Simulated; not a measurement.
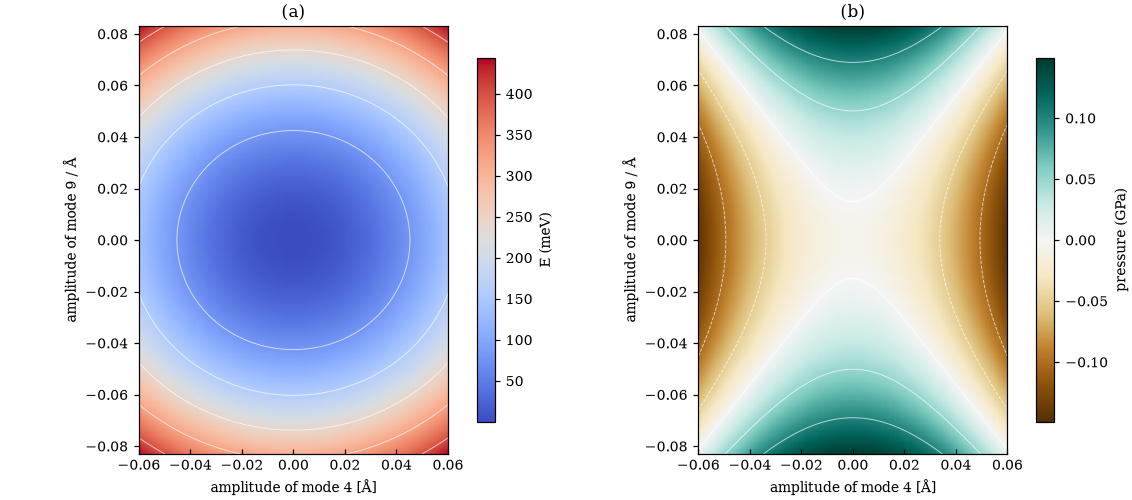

BN (P6_3mc, No. 186; 8 atoms in the cell). The energy is mapped over two normal modes frozen in (zone-centre modes of the 8-atom cell of this scan, which folds in the wave vector (0, 1/2, 1/2) of the primitive cell). The first coordinate is: amplitude of mode 4 (476 cm⁻¹), largest displacement; the second: amplitude of mode 9 (626 cm⁻¹), largest displacement. Nothing is relaxed (the cell and all other modes fixed). Grid: 7 × 7 points; 16 points were computed and 33 follow by symmetry. Points are written as (first, second). All energies are given in meV per cell relative to the lowest grid point. All numbers below come from DFT LDA, scalar-relativistic, plane waves, PAW. Settings: cutoff 520 eV, k-mesh 10×10×10, gaussian smearing 0.05 eV, no spin polarisation.

Panel (a) is the energy; panel (b) is the computed pressure, in GPa.

Drawn: a smooth colour map with a few white contour lines. Between grid points the surface is interpolated.

How does the pressure vary over the map, and what is it at the lowest grid point?

It runs from −0.14 GPa at (−0.06 Å, 0.000 Å) to 0.15 GPa at (0.00 Å, −0.083 Å). At the lowest grid point, (0.00 Å, 0.000 Å), it is −0.01 GPa.

PAW datasets: the set soft_1.

The run behind this (8 atoms in its input) needed 16 min of wall time on 2 threads of Arm Neoverse N1. The command was `dft run input.yaml --threads 2 --pin off --max-ram 4096MiB --backend cpu --events-out ev --progress --plain --runs-dir out`. The host was shared, and the program was a development build.
